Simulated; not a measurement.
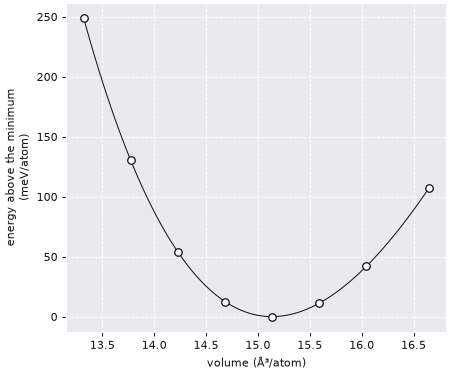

The picture above shows the energy above the minimum against volume.

How it was computed, with an electronic-structure code: third-order Birch-Murnaghan fit to density functional energies at scaled volumes of the given relaxed cell, shape and atoms relaxed at each volume (as far as symmetry leaves them free); energies count from the fitted minimum; plane waves with PAW datasets, Γ-centred k mesh. Level: PBEsol, no spin polarisation.

Question: For which of these solids was it computed?
A. BeAu, P2_13 (No. 198)
B. S, R-3 (No. 148)
C. Te₂Au, P-3m1 (No. 164)
D. Pt, P6_3/mmc (No. 194)

Answer: D, Pt: energy above the minimum from 0.0 meV/atom to 248.8 meV/atom, V0 15.13 Å³/atom, B0 278 GPa. The others give: BeAu, energy above the minimum from 0.0 meV/atom to 26.4 meV/atom, V0 12.64 Å³/atom, B0 166 GPa; S, energy above the minimum from 0.0 meV/atom to 2.2 meV/atom, V0 22.87 Å³/atom, B0 6.56 GPa; Te₂Au, energy above the minimum from −0.1 meV/atom to 118.4 meV/atom, V0 25.33 Å³/atom, B0 79.5 GPa.

For S, limits of the calculation: pressure derivative unusual.

Run times: 26 of the runs behind this (inputs of 2 to 8 atoms) took 19 s to 8.2 min of wall time each (median 36 s), on 1 to 2 threads of various Arm Neoverse and Intel Xeon processors. The hosts were shared, and the program was a development build.
